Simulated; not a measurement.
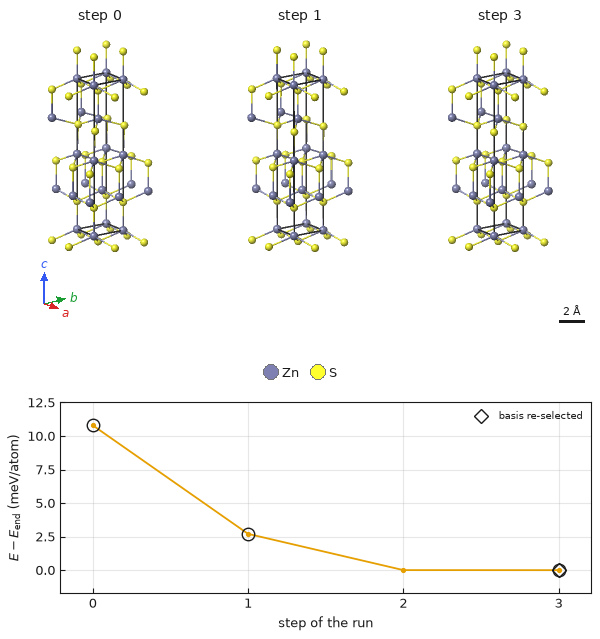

Frames of a relaxation of a crystal of ZnS (set up in P1), marked on the history of the run. A ball-and-stick model of the cell of the calculation, seen slightly off an axis.

All numbers below come from DFT PBE, scalar-relativistic, plane waves, PAW. Settings: plane-wave cutoff 420 eV; k-point mesh 6 × 6 × 2; occupations gaussian; smearing width 0.05 eV; no spin polarisation; cell and atoms relaxed; force threshold 0.01 eV/Å; at most 80 steps.

Question: What happens along the run?

Answer: After 2 accepted moves (3 points after the start) the energy has fallen by 10.8 meV per atom. The largest force component goes from 0.93 to 0.0053 eV/Å. Pressure: 0.23 GPa at the start and −0.02 GPa at the end. The SCF was repeated once at an unchanged geometry on a basis and grid sized afresh for the cell, which shifted the energy by less than 0.05 meV per atom at most. The atom that moves furthest relative to the cell is an S atom (0.13 Å roughly along [−1 −3 −1]). By element the largest moves are S 0.13 Å, Zn 0.02 Å. The drawn cell changes as follows: a = b 3.847 → 3.848 Å (0.0 %), c unchanged at 12.590 Å; the volume changes by +0.1 %. Among the contacts that change: S–Zn 2.466 → 2.357 Å, S–Zn 2.270 → 2.357 Å, S–Zn 2.425 → 2.359 Å. Among the angles between lasting bonds that change: S–Zn–S 115.4° → 109.4°, Zn–S–Zn 115.4° → 109.4°, Zn–S–Zn 103.9° → 109.7°. Within 0.06 Å the space group is Cm at the start and P6_3mc at the end; at a tighter tolerance it can be lower. Energy changes below include the shifts from bases selected anew. From step 0 to 1: an S atom moves most (0.09 Å), energy −8.1 meV per atom. From step 1 to 3: an S atom moves most (0.04 Å), energy −2.7 meV per atom.

| step | E − E(0), meV/atom | largest force component, eV/Å | pressure, GPa | volume, Å³/atom | note |
| --- | --- | --- | --- | --- | --- |
| 0 | 0.00 | 0.9342 | 0.23 | 20.168 |  |
| 1 | -8.09 | 0.3913 | 0.11 | 20.164 |  |
| 2 | -10.79 | 0.0053 | -0.02 | 20.181 |  |
| 3 | -10.80 | 0.0053 | -0.02 | 20.181 | same geometry, new basis |

The PBE cell relaxation behind this (8 atoms in its input) took 29 s of wall time on 2 threads of Intel Xeon 6975P-C (Granite Rapids), with a peak memory of 0.59 GiB. The command was `dft run input.yaml --threads 2 --pin off --max-ram 5120MiB --backend cpu --events-out ev --progress --plain --runs-dir out`. The host was shared, so the time is rough. The program was a development build.
